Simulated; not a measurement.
Consider LiH.

Input file:

```
crystal:
  lattice:
    - [0.0, 1.8699, 1.9512]
    - [1.8699, 0.0, 1.9512]
    - [1.8699, 1.8699, 0.0]
  atoms:
    - { symbol: Li, position: [0.0, 0.0, 0.0] }
    - { symbol: H, position: [0.5, 0.5, 0.5] }
basis:
  ecutwfc: 420
kpoints:
  mp_grid: { grid: [10, 10, 10] }
hamiltonian:
  xc: pbe
scf:
  occupations: { method: gaussian, width: 0.05 }
output:
  forces: true
  stress: true
  eigenvalues: true
  write_density: true
  write_potential: true
  elf: true
  volumetric_format: npy
```

Launched as:

```sh
dft run input.yaml --threads 1 --pin off --max-ram 2560MiB --backend cpu --events-out ev --progress --plain --runs-dir out
```

Below, planes, directions and counts refer to the conventional cell (a = 2.64 Å, b = 2.64 Å, c = 3.90 Å, α = 90.00°, β = 90.00°, γ = 90.00°).

Space group I4/mmm; changed on purpose from its base cell (strain -0.080 along x and y, -0.040 along z, atoms carried along); computed pressure about 8 GPa in this cell.

Theory: DFT PBE, scalar-relativistic, plane waves, PAW.

> Predict the valence pseudo-density and electron localisation function between the atoms.

Li–H (1.87 Å): ρ is about 0.16 e/Å³ halfway; the ELF climbs to about 1 towards the hydrogen: an ionic contact to a hydride ion.
Li–H (1.95 Å): the density is about 0.14 e/Å³ at the midpoint; the ELF climbs to about 1 towards the hydrogen; a hydride-like H with a filled shell, bound largely ionically.

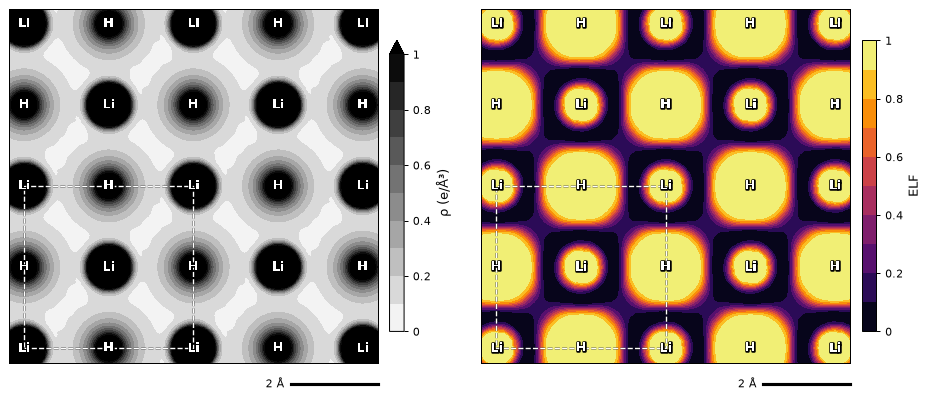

Computed valence pseudo-density and electron localisation function on the (11̄0) plane of the conventional cell, in this order. 

Time and hardware: the PBE single point behind this (2 atoms in its input) took 1.3 s of wall time on one thread of Arm Neoverse V1, with a peak memory of 0.25 GiB. The host was shared with other jobs. The program was a development build.
